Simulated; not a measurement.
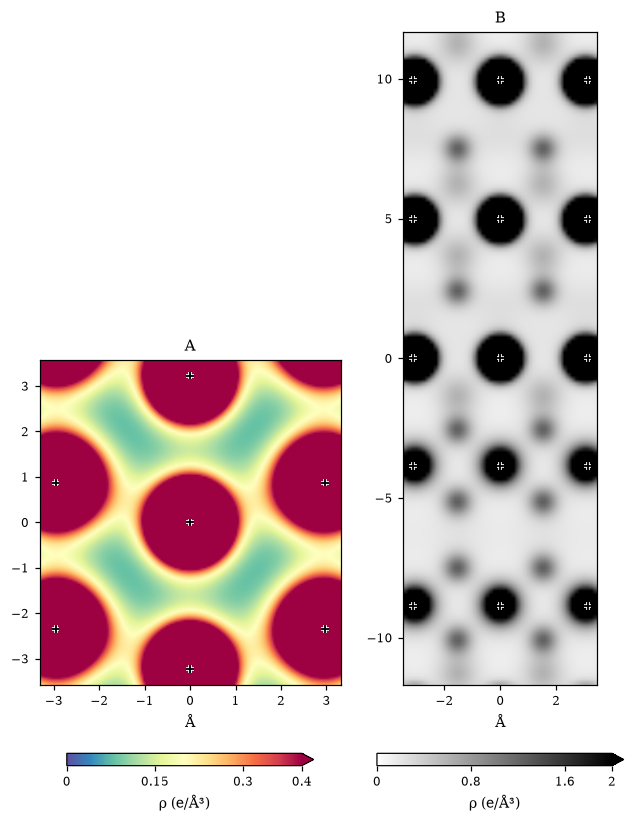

The valence pseudo-density of 2 systems, each on a plane through atoms (crosses mark nuclei in the plane).

Method: DFT PBE, scalar-relativistic, plane waves, PAW.

System 1: Hf3N2, the (100) plane of the conventional cell. Space group R-3m; a structure from a database of computed crystals, not necessarily the ambient phase; changed on purpose from its base cell (volume × 0.91, shape and atoms relaxed); computed pressure about 24 GPa in this cell.

System 2: InSb, the (010) plane of the conventional cell. Space group Pmmn; a cell that goes back to a database of computed crystals (as listed there, or changed since), not necessarily the ambient phase.

```
In Sb
1.0
     5.92458    0.00000    0.00000
     0.00000    5.95100    0.00000
     0.00000    0.00000    3.22803
In Sb
2 2
Direct
  0.00000 0.00000 0.01118
  0.50000 0.50000 0.98882
  0.00000 0.50000 0.26042
  0.50000 0.00000 0.73958
```

Q: Which map belongs to which system?

A: Panel A is system 2, InSb: the plane holds In and Sb. In–Sb (3.09 Å): ρ is about 0.23 e/Å³ halfway. Panel B is system 1, Hf3N2: the plane holds Hf and N. Hf–Hf (3.12 Å): ρ is about 0.21 e/Å³ halfway.

Wall times: PBE single point (4 atoms), 90 s; PBE fixed-volume relaxation (5 atoms), 1.9 min. They ran on one thread of Intel Xeon 6975P-C (Granite Rapids). This isn't a like-for-like benchmark. The hosts were shared, so the times are rough. The program was a development build.
